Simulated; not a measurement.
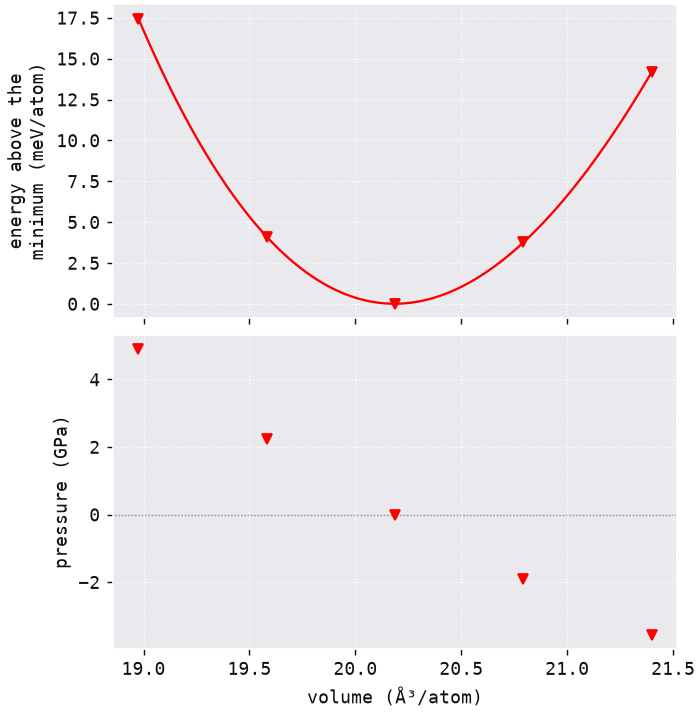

The plot gives the computed energy above the minimum and pressure against volume for ZnS, space group P6_3mc (No. 186).

Cell as given: a = 3.845 Å, b = 3.845 Å, c = 6.305 Å, α = 90.00°, β = 90.00°, γ = 120.00°; 4 atoms.

Calculation: third-order Birch-Murnaghan fit to density functional energies at scaled volumes of the given relaxed cell, shape and atoms relaxed at each volume (as far as symmetry leaves them free); energies count from the fitted minimum; plane waves with PAW datasets, Γ-centred k mesh. Level: PBE, no spin polarisation.

- wave cutoff: 420 eV
- k mesh: 12×12×6
- occupations: Gaussian
- smearing width: 0.02 eV

**What equilibrium volume and bulk modulus follow from the curve?**

A third-order Birch–Murnaghan fit gives V0 = 20.18 Å³/atom, B0 = 69.1 GPa and B′ = 4.4.

**What does the pressure do across the range?**

It falls from 4.89 GPa at volume 18.976 Å³/atom to −3.55 GPa at 21.399 Å³/atom, and changes sign near 20.19 Å³/atom.

The computed values:

| volume (Å³/atom) | energy above the minimum (meV/atom) | pressure (GPa) |
| --- | --- | --- |
| 18.976 | 17.4 | 4.89 |
| 19.582 | 4.1 | 2.24 |
| 20.188 | 0.0 | −0.01 |
| 20.793 | 3.8 | −1.92 |
| 21.399 | 14.2 | −3.55 |

Wall-clock times with 4 atoms in the input, where recorded: PBE fixed-volume relaxation (4 runs), 25 to 40 s each on one thread of Intel Xeon Platinum 8259CL (Skylake/Cascade Lake); PBE cell relaxation, 46 s on one thread of Arm Neoverse V2. Each time covers all that its run computed. The hosts were shared, and the program was a development build.
